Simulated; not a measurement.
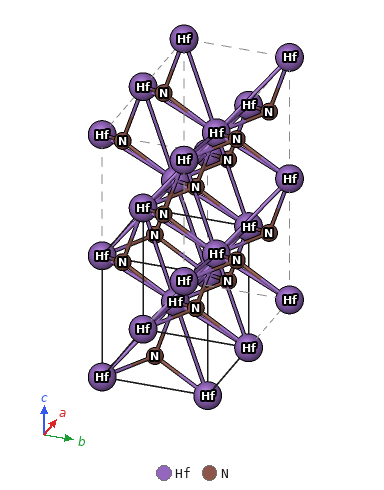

A ball-and-stick rendering, viewed from a general direction. Solid lines give the conventional unit cell, repeated here 2×1×2 times.

HfN, space group I-4m2 (No. 119), a = 3.46 Å, b = 3.46 Å, c = 4.16 Å, α = 90.00°, β = 90.00°, γ = 90.00°.

Electronic-structure method: DFT r2SCAN, scalar-relativistic, plane waves, PAW. Parameters: wavefunction cutoff 500 eV, k-points about 0.11 Å⁻¹ apart, Gaussian smearing of 0.15 eV, no spin polarisation.

**How large a gap does the method give, if there is one?**

No gap: in this calculation bands cross the Fermi level.

**State the hydrostatic pressure.**

The computed pressure is 42.2 GPa (compressed: it would expand). The stress isn't hydrostatic: its largest component is 52.2 GPa in size.

The model was built from a structure listed in the Materials Project. The cell was then strained or its atoms displaced on purpose. It was the input of a calculation with the program.

At this level of theory the run's own cell isn't at rest (compressed, at 42 GPa), so its distances can differ from those at equilibrium, the more so the softer the solid.

The r2SCAN single point behind this (2 atoms in its input) took 36 s of wall time on one thread of Intel Xeon 6975P-C (Granite Rapids), with a peak memory of 0.88 GiB. Command: `dft run input.yaml --threads 1 --pin off --max-ram 2560MiB --backend cpu --events-out ev --progress --plain --runs-dir out`. The host was shared, so the time is rough. The program was a development build.
